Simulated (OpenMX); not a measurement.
# A series of single points on LuBi

System: LuBi (Fm-3m, 2 atoms in the cell).
Method: Kohn-Sham DFT of a periodic cell, PBE, OpenMX 2013 PBE set, no spin polarisation (OpenMX 3.8.5).

The 7 runs differ only in the geometry, by an even scaling of the cell at fixed fractional positions. The structure derives from a Materials Project entry.

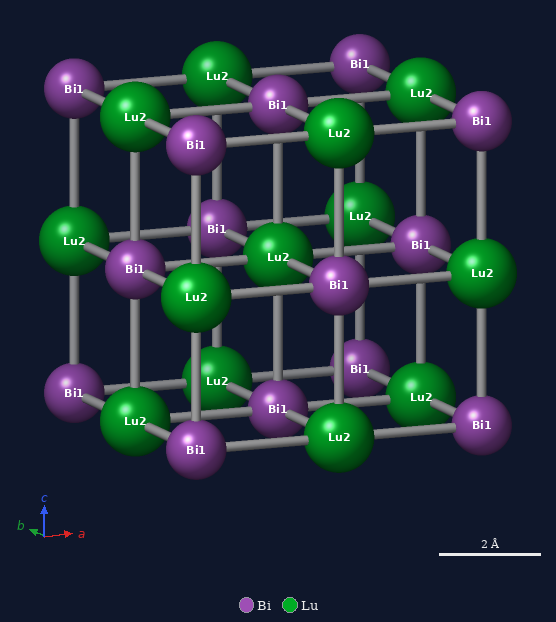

Figure 1. The structure of run 4 (ball-and-stick view of the cell 4 times as large as that of the calculation, set on its symmetry axes, seen slightly off an axis; atoms are numbered from 1 in the order of the input). An atom can appear more than once, as a periodic image.

### Input of run 4
```
System.CurrrentDirectory             ./
System.Name                          LuBi
DATA.PATH                            ./DFT_DATA13
level.of.stdout                      1
level.of.fileout                     0
Species.Number                       2
<Definition.of.Atomic.Species
  Bi  Bi8.0-s3p2d2f1         Bi_PBE13
  Lu  Lu8.0-s3p2d2f1         Lu_PBE13
Definition.of.Atomic.Species>

Atoms.Number                         2
Atoms.SpeciesAndCoordinates.Unit     FRAC
<Atoms.SpeciesAndCoordinates
    1  Bi    0.0000000000    0.0000000000    0.0000000000   7.500  7.500
    2  Lu    0.5000000000    0.5000000000    0.5000000000   5.500  5.500
Atoms.SpeciesAndCoordinates>

Atoms.UnitVectors.Unit               Ang
<Atoms.UnitVectors
     0.0000000000    3.1019669897    3.1019669897
     3.1019669897    0.0000000000    3.1019669897
     3.1019669897    3.1019669897    0.0000000000
Atoms.UnitVectors>

scf.XcType                           GGA-PBE
scf.SpinPolarization                 off
scf.ElectronicTemperature            580.226
scf.energycutoff                     500.0
scf.maxIter                          100
scf.EigenvalueSolver                 band
scf.Kgrid                            9 9 9
scf.Mixing.Type                      rmm-diisk
scf.Init.Mixing.Weight               0.05
scf.Min.Mixing.Weight                0.001
scf.Max.Mixing.Weight                0.3
scf.Mixing.History                   25
scf.Mixing.StartPulay                8
scf.criterion                        1.0e-8
scf.stress.tensor                    on
MD.Type                              nomd
```

Command:
```bash
openmx LuBi.dat -nt 1 > LuBi.std
```

Lattice vectors (Å) and fractional positions of run 4:
```
   0.000000    3.101967    3.101967
   3.101967    0.000000    3.101967
   3.101967    3.101967    0.000000
Bi  0.000000  0.000000  0.000000
Lu  0.500000  0.500000  0.500000
```

Run 5 has the same physical settings and fractional positions; its lattice vectors (Å) are:
```
   0.000000    3.122510    3.122510
   3.122510    0.000000    3.122510
   3.122510    3.122510    0.000000
```

### Results, with one run withheld

| run | volume per atom (Å³) | free energy per atom, from the lowest run given (meV) |
| --- | --- | --- |
| 1 | 28.057 | 44.12 |
| 2 | 28.654 | 24.27 |
| 3 | 29.251 | 10.60 |
| 4 | 29.848 | 2.45 |
| 5 | 30.445 | ? |
| 6 | 31.042 | 0.00 |
| 7 | 31.639 | 4.63 |

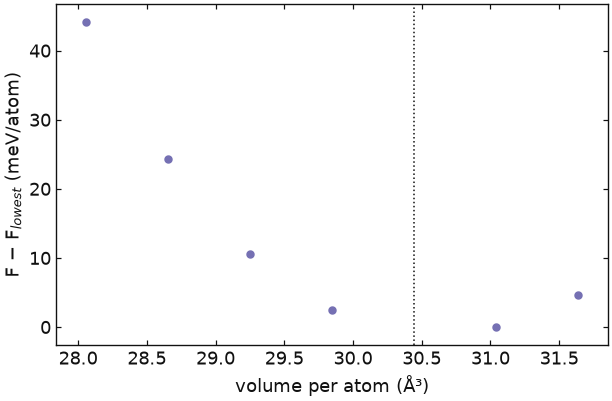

Figure 2. Free energy per atom of the runs given; the dotted line marks run 5.

Fit the runs given and predict run 5.

A cubic polynomial in V^(−2/3) (the Birch–Murnaghan form), fitted to the 6 runs given, misses them by at most 0.01 meV per atom. With x = V^(−2/3) − 0.10426 Å⁻², it reads F = 3.9444 + 4888.8 x + 1.2135e+06 x² + 8.8081e+06 x³ (meV per atom). At run 5 it gives −0.90 meV per atom, and the run itself gives −1.02. The fit has its minimum at 30.607 Å³ per atom, where V d²F/dV² gives 56.3 GPa: the bulk modulus at this level, since symmetry fixes the shape and the positions.

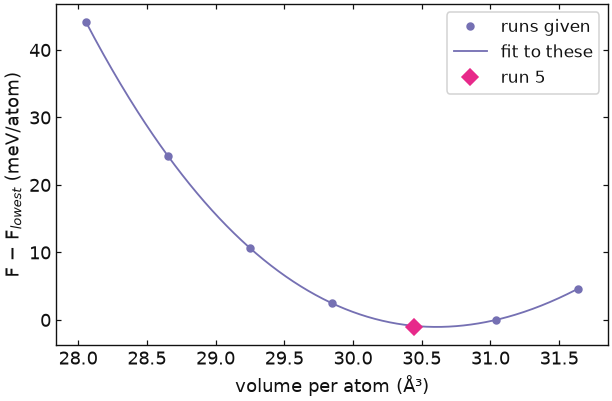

Figure 3. The fit and the withheld run.

### Some lines of the output (run 5)
```
[...]
  Cell_Volume =    410.901938666939 (Bohr^3)
        Total energy (Hartree) at MD = 1
   kloop=0
   kloop=1
   kloop=364
```

Notes: Points of doubt noted for this run: few d functions beyond semicore. Spin–orbit coupling is left out, which matters for Bi. With a small basis of atomic orbitals these values can differ much from converged plane-wave results.

Timing: 7 timed runs behind this (PBE single point; inputs of 2 atoms) took 2.2 to 2.6 min of wall time each (median 2.5 min), on one thread of Arm Neoverse V2. The hosts were shared with other jobs.
